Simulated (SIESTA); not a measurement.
## Energy of Al$_{2}$Pt along an even scaling of the cell

System: Al$_{2}$Pt (Fm-3m, 3 atoms in the cell).
Method: Kohn-Sham DFT of a periodic cell, PBEsol, PseudoDojo 0.4 standard, converted to PSML, no spin polarisation (SIESTA 5.4.2).

The 7 runs differ only in the geometry, by an even scaling of the cell at fixed fractional positions. The structure derives from an entry of the Crystallography Open Database.

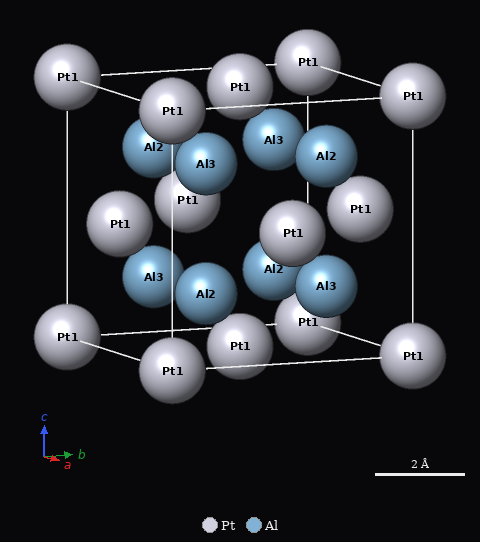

Figure 1. The structure of run 4 (spheres-only view of the cell 4 times as large as that of the calculation, set on its symmetry axes, seen slightly off an axis; atoms are numbered from 1 in the order of the input). An atom can appear more than once, as a periodic image.

## Input of run 4
```
SystemName                      Al2Pt
SystemLabel                     Al2Pt
NumberOfSpecies                 2
NumberOfAtoms                   3
%block ChemicalSpeciesLabel
  1  78 Pt
  2  13 Al
%endblock ChemicalSpeciesLabel

LatticeConstant                 1.0 Ang
%block LatticeVectors
     0.0000000000     2.9550000000     2.9550000000
     2.9550000000     0.0000000000     2.9550000000
     2.9550000000     2.9550000000     0.0000000000
%endblock LatticeVectors
AtomicCoordinatesFormat         Fractional
%block AtomicCoordinatesAndAtomicSpecies
     0.0000000000     0.0000000000     0.0000000000  1  Pt
     0.7500000000     0.7500000000     0.7500000000  2  Al
     0.2500000000     0.2500000000     0.2500000000  2  Al
%endblock AtomicCoordinatesAndAtomicSpecies

%block kgrid.MonkhorstPack
    8   0   0  0.0
    0   8   0  0.0
    0   0   8  0.0
%endblock kgrid.MonkhorstPack
XC.Functional                   GGA
XC.Authors                      PBEsol
PAO.BasisSize                   DZP
PAO.EnergyShift                 0.003 Ry
Mesh.Cutoff                     800 Ry
OccupationFunction              FD
ElectronicTemperature           0.05 eV
MaxSCFIterations                120
SCF.MustConverge                false
SCF.Mixer.Method                Pulay
SCF.Mixer.Weight                0.25
SCF.Mixer.History               8
SCF.DM.Tolerance                5.0e-05
SCF.H.Tolerance                 1.0e-03 eV
WriteForces                     true
Charge.Mulliken                 end
%block PAO.Basis
  Pt 5
  n=5 0 2
    2.732 0.000
  n=6 0 2
    7.268 0.000
  n=5 1 2
    3.260 0.000
  n=6 1 1
    7.268
  n=5 2 2
    5.669 0.000
%endblock PAO.Basis
```

Command:
```bash
siesta < Al2Pt.fdf > Al2Pt.out 2>&1
```

Run 2 differs from it as follows:
```diff
-     0.0000000000     2.9550000000     2.9550000000
-     2.9550000000     0.0000000000     2.9550000000
-     2.9550000000     2.9550000000     0.0000000000
+     0.0000000000     2.9150626719     2.9150626719
+     2.9150626719     0.0000000000     2.9150626719
+     2.9150626719     2.9150626719     0.0000000000
```

## Results, with one run withheld

```tsv
run	volume per atom (Å³)	free energy per atom, from the lowest run given (meV)	pressure (GPa)
1	16.170	30.90	10.03
2	16.514	?	?
3	16.858	3.29	3.03
4	17.202	0.00	0.13
5	17.546	2.65	−2.53
6	17.890	10.70	−4.92
7	18.234	23.52	−7.00
```

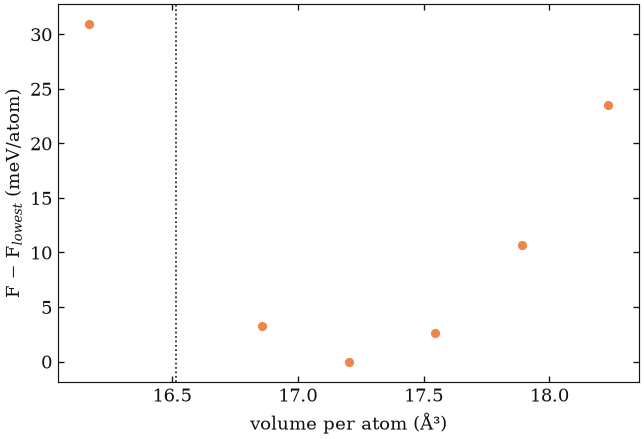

Figure 2. Free energy per atom of the runs given; the dotted line marks run 2.

Fit the runs given and predict run 2.

A cubic polynomial in V^(−2/3) (the Birch–Murnaghan form), fitted to the 6 runs given, misses them by at most 0.02 meV per atom. With x = V^(−2/3) − 0.14953 Å⁻², it reads F = 0.14083 − 696.42 x + 7.4492e+05 x² + 1.6571e+06 x³ (meV per atom). At run 2 it gives 13.34 meV per atom, and the run itself gives 13.35. The slope of the fit gives a pressure −dF/dV of 6.36 GPa there, and the run prints 6.39 GPa. The fit has its minimum at 17.214 Å³ per atom, where V d²F/dV² gives 139 GPa: the bulk modulus at this level, since symmetry fixes the shape and the positions.

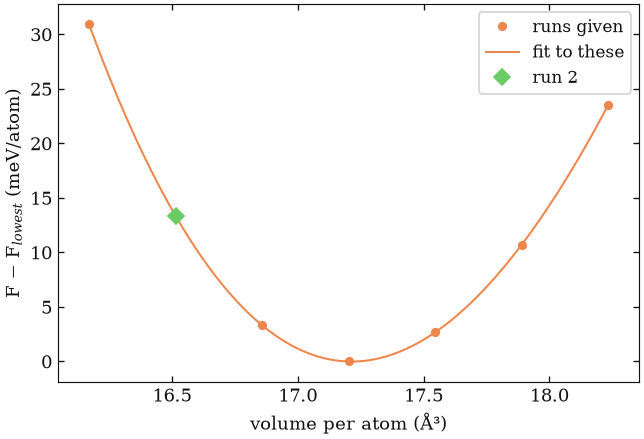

Figure 3. The fit and the withheld run.

## Some lines of the output (run 2)
```
[...]
outcell: Cell volume (Ang**3)        :     49.5420
stepf: Fermi-Dirac step function
siesta: Etot    =     -3673.783303
siesta: FreeEng =     -3673.800183
        iscf     Eharris(eV)        E_KS(eV)     FreeEng(eV)     dDmax    Ef(eV) dHmax(eV)
siesta: E_KS(eV) =            -3680.8241
siesta: E_KS - E_eggbox =     -3680.8241
siesta: Etot    =     -3680.824127
siesta: FreeEng =     -3680.835836
siesta:         Fermi =      -5.354032
siesta: Cell volume =         49.542017 Ang**3
    Orbital volume contribution        =           4.567830 eV
```

Notes: Points of doubt noted for this run: mulliken charges mean little with such far-reaching orbitals. Spin–orbit coupling is left out, which matters for Pt. With a small basis of atomic orbitals these values can differ much from converged plane-wave results.

Cost: 7 timed runs behind this (PBEsol single point; inputs of 3 atoms) needed 2 to 2.3 min of wall time each (median 2.2 min), on one thread of Arm Neoverse V1. Launch command of the longest: `siesta Al2Pt.fdf > Al2Pt.out 2>&1`. The hosts were shared with other jobs.
